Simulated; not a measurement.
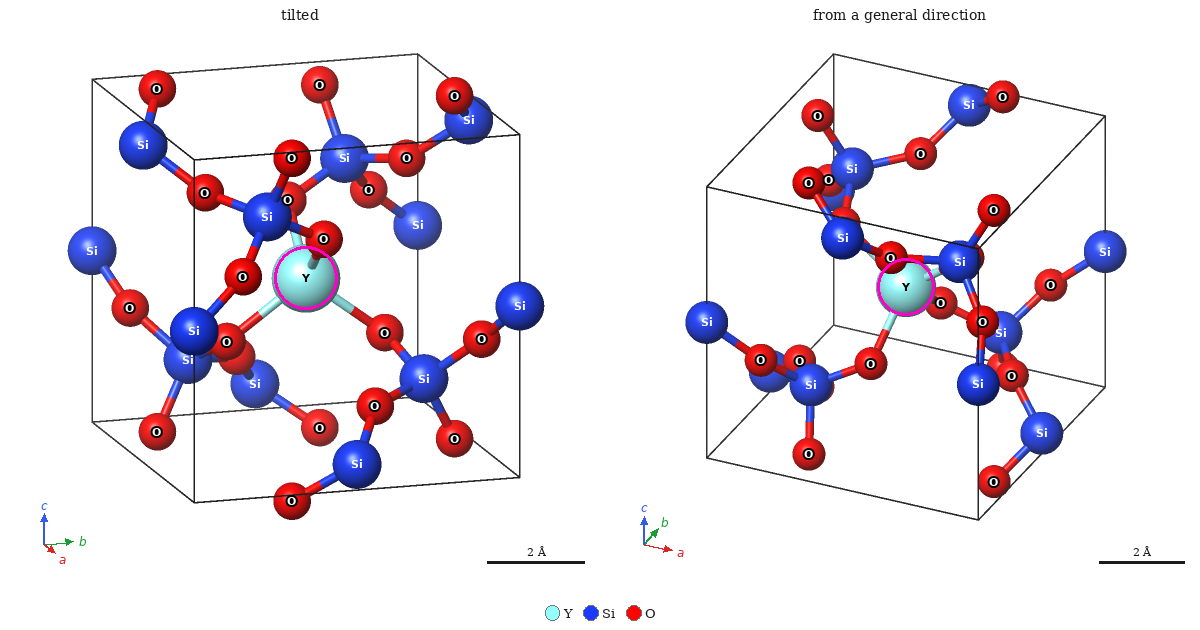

This ball-and-stick model is shown slightly off an axis and from a general direction. Atoms at the boundary of the supercell (the box) are drawn once for each face, edge or corner they touch. The host is SiO₂, in a cell of 24 sites, and the cell carries a charge of -1. A ring marks the defect's site.

Name the defect and give its surroundings.

Yttrium on a silicon site (a substitutional impurity). It is bonded to four O in a tetrahedral arrangement at about 2.1 Å.

The atoms were relaxed in the host's cell with DFT PBE, scalar-relativistic, plane waves, PAW.

Cost: the PBE relaxation behind this (24 atoms in its input) took 5.8 s (wall time) on 8 threads of Arm Neoverse V2, with a peak memory of 0.55 GiB. The machine was shared, so the time is rough. The program was a development build.
